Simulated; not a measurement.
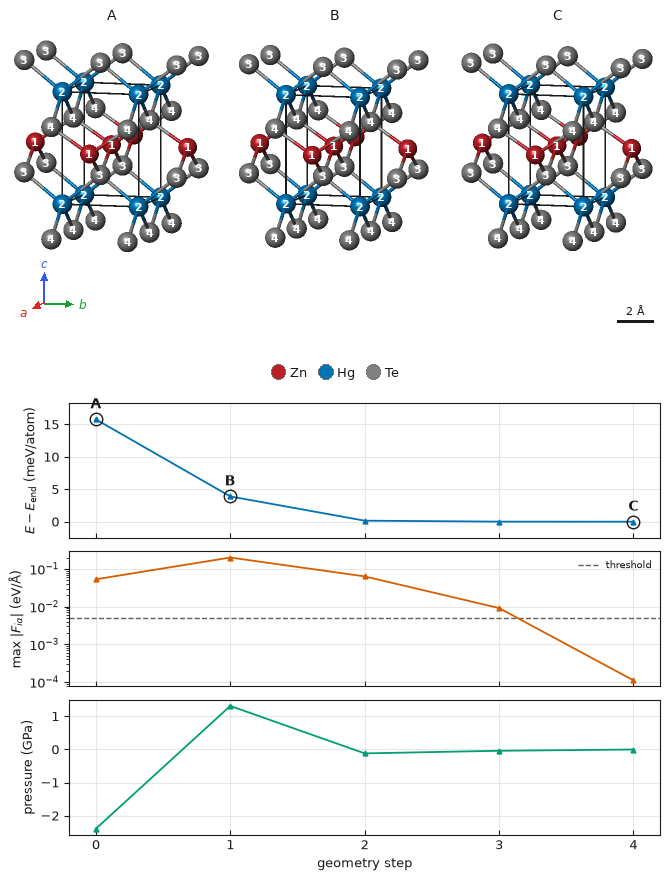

Frames of a relaxation of crystalline ZnHgTe₂ (set up in P-4m2), marked on the history of the run. Style: ball-and-stick. Shown: the cell of the calculation, slightly off an axis.

Case: relaxed again under DFT PBEsol, scalar-relativistic, plane waves, PAW.

Method: DFT PBEsol, scalar-relativistic, plane waves, PAW. Settings: plane-wave cutoff 420 eV; k-point mesh 10 × 10 × 8; occupations gaussian; smearing width 0.1 eV; no spin polarisation; cell and atoms relaxed; force threshold 0.005 eV/Å; at most 50 steps.

> What happens along the run?

The run was cut off at its time limit before it had confirmed the relaxation, so the last structure need not be the relaxed one. The atoms keep their places relative to the cell (all moves are under 0.005 Å). The volume changes by −5.9 %, with a = b 4.521 → 4.433 Å (−1.9 %), c 6.452 → 6.317 Å (−2.1 %). Some distances before and after: Hg2–Te3 2.860 → 2.802 Å, Zn1–Te3 2.698 → 2.646 Å. The space group stays P-4m2 (No. 115). Over 4 geometry steps the energy falls by 15.8 meV per atom. The largest force component goes from 0.053 to 0.00011 eV/Å. The pressure goes from −2.39 to 0.00 GPa. From step 0 to 1: Te atoms move most (0.02 Å), volume −8.2 %, energy −11.9 meV per atom. From step 1 to 4: Te atoms move most (0.02 Å), volume +2.6 %, energy −3.9 meV per atom.

```
step  E − E(0), meV/atom  largest force component, eV/Å  pressure, GPa  volume, Å³/atom
   0                0.00                         0.0530          -2.39           32.963
   1              -11.88                         0.1996           1.31           30.246
   2              -15.62                         0.0632          -0.12           31.105
   3              -15.77                         0.0091          -0.04           31.061
   4              -15.78                         0.0001           0.00           31.034
```

Cost: the PBEsol cell relaxation behind this (4 atoms in its input) was stopped at its time limit after 5.1 min of wall time on one thread (processor not recorded). The command was `dft run input.yaml --threads 1 --pin off --max-ram 2560MiB --backend cpu --events-out ev --progress --plain --runs-dir out`. The program was a development build.
